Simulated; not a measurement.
# Elastic-constant calculation of SnSb

- system: SnSb (Fm-3m, 2 atoms in the cell)
- method: DFT, PBEsol, paw_fr, spin-orbit coupling

The structure derives from an entry of the Crystallography Open Database.

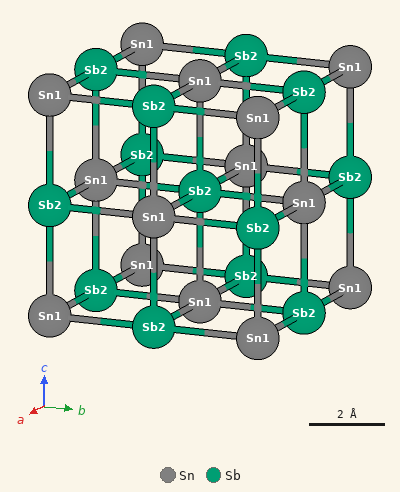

**Figure 1.** The structure (ball-and-stick view of the cell 4 times as large as that of the calculation, set on its symmetry axes, seen slightly off an axis; atoms are numbered from 1 in the order of the input). Near neighbours in the crystal (not all of them lie inside the picture): Sn has 6 Sb at 3.04 Å; Sb has 6 Sn at 3.04 Å.

## Input file
```yaml
crystal:
  lattice:
    - [0.0, 3.04374813762, 3.04374813762]
    - [3.04374813762, 0.0, 3.04374813762]
    - [3.04374813762, 3.04374813762, 0.0]
  atoms:
    - { symbol: Sn, position: [0.0, 0.0, 0.0] }
    - { symbol: Sb, position: [0.5, 0.5, 0.5] }
kpoints:
  mp_grid: { grid: [12, 12, 12] }
scf:
  occupations: { method: fermi_dirac, width: 0.05 }
  algorithm: direct_min
hamiltonian:
  xc: pbesol
  pseudopotentials: { kind: paw_fr }
elastic:
  mode: relaxed_ion
  stencil: two_point
  amplitude: 0.008
magnetization:
  noncollinear: true
  spin_orbit: true
```

Launched with:
```bash
dft run input.yaml --threads 1 --pin off --max-ram 2048MiB --backend cpu --events-out ev --progress --plain --runs-dir out
```

## Output
```
Engine: dft, x86_64-unknown-linux-gnu
Pseudopotentials: kind: paw_fr
Pseudopotential: Sn, paw_fr, valence charge 14, recommended cutoff 420 eV (normal), Sn.paw#standard-fr
Pseudopotential: Sb, paw_fr, valence charge 15, recommended cutoff 420 eV (normal), Sb.paw#standard-fr
Functional definition: PBEsol
  exchange = pbesol_x
  correlation = pbesol_c
non-collinear run that drives no moment, with spin-orbit: no starting moment large enough to seed its density (crystal.atoms[].spin), no starting occupations that ask for one, no magnetisation constraint and no magnetic field, so the semilocal B_xc is pinned to zero
Error: memory limit exceeded: the `scf loop` phase of `strained cell` needs 2.83 GiB against the run's memory maximum of 2.00 GiB; largest carriers: free-energy minimisation 2.01 GiB, wavefunctions 0.35 GiB, unmodelled-tail allowance 0.28 GiB, ion tables 0.09 GiB, density mixer 0.03 GiB; this run sums exchange and correlation above basis.xc_grid: 1 (its plan line states the level, which a resume's fixed deck keeps): xc box scratch, where this phase holds it, is freed by typing basis.xc_grid: 1 where that is served, the dense box, on which forces and the stress change with where the atoms sit on the grid; above 1 it holds sets of fields, each of the dense FFT grid's size, one where xc_sum_sets_ram_shed is told, and more where that grid is small for the threads, which a lower --threads can ease, or where more sets divide its points along the first axis more evenly among the threads; basis.xc_grid: 2 can take less where it holds more than four sets; beside a kernel that the sum folds it holds no such fields, which stand under nonlocal-correlation fold; on files that bring a core charge a lower level frees more under converged xc re-evaluation or converged xc re-evaluation excess, where this phase holds it, and far more under ion tables or, behind the SCF, source scf tables, which hold that charge on the exchange–correlation grid, the cube of the level in points for each point of the dense grid (where the key is left out runs that use forces, runs that use the stress, dielectric runs by a finite field, finite-displacement phonons, runs of phonons.displacement_patterns under a GGA or a meta-GGA, phonons by method: dfpt, dielectric runs by the response, runs on support functions, runs on PAW files under a meta-GGA or a hybrid on one, runs at kind: all_electron or under a hybrid on a GGA, runs under a text's formulas of a gradient, and runs on PAW files that evaluate rPW86 or Becke's exchange or LYP's correlation can take a finer level, which can go by the root key accuracy; a number is taken as typed; a frozen pass over a finer state takes that state's level too); a lower level also moves a phonon response's frequencies, a U that a linear-response series measures and a field's Born charges, by the response (dielectric, § Limitations, in the input reference) or by a finite field; with basis.ecutrho_ratio left out a phonons.method: dfpt run under a GGA can take a denser grid at level 1, and more memory; under checkpoint.post_process_only, output.atomic_orbital_hamiltonian's pass stands at its saved state's level: that level is lowered only in the run that saves the state, and a lower --threads takes less chiefly on a dense grid that is small for the threads; wavefunction blocks cannot be spilled: a `elastic` calculation is not among those that spill (`scf`, `evaluate`, and `md` and `relax` at a fixed cell)
with nothing else changed it takes a maximum of at least 2.83 GiB, with nothing to spare, and 3.11 GiB leaves up to a tenth: --max-ram 3.11GiB where that set the maximum, else more of the term that did, and with no share typed, where 3.11 GiB is over 0.88 of the host's memory or its container's limit, a share of 0.88 or more that holds the maximum too (--max-ram-frac F), where one does; The budget is ten elevenths of this run's memory maximum, which was set by `override`, `--max-ram`. Only more of that lifts it, as far as the next of its terms, where there is one: `probe`, the memory found free on the host or within its container's limit (plus what this process already holds); `hard-limit-fraction`, `--max-ram-frac`'s share of the host's memory or its container's limit, at most the whole. Or run on fewer --threads (every phase holds memory for each worker), or reduce the deck (k-points, bands, cutoff, basis.xc_grid; a resume cannot: its deck is fixed); --dry-run prints the memory plan (there is none under scf.eigensolver.kind: dense, nor of a phonons: deck that is refused for the q-mesh of its integrals; under relax.cell it leaves out what runs after the relaxation; the manual's page Python interface lists what else it leaves out, under The engine at run.memory_plan())
```

## Outcome

- outcome: refused by the program
- space group (tolerance 0.01 Å): Fm-3m (225)
- hardware: 1 thread of Intel Xeon (Granite Rapids), 64 GiB of memory available, shared host

## Diagnosis

Settings chosen away from the usual ones: hamiltonian.pseudopotentials = {"kind": "paw_fr"}, magnetization = {"noncollinear": true, "spin_orbit": true}, scf.algorithm = "direct_min". The program refused the input: “memory limit exceeded: the `scf loop` phase of `strained cell` needs 2.83 GiB against the run's memory maximum of 2.00 GiB; largest carriers: free-energy minimisation 2.01 GiB, wavefunctions 0.35 GiB, unmodelled-tail allowance 0.28 GiB, ion tables 0.09 GiB, density mixer 0.03 GiB …”

The run behind this (2 atoms in its input) lasted 1.6 s of wall time on one thread of Intel Xeon 6975P-C (Granite Rapids). The machine was shared, so the time is rough. The program was a development build.
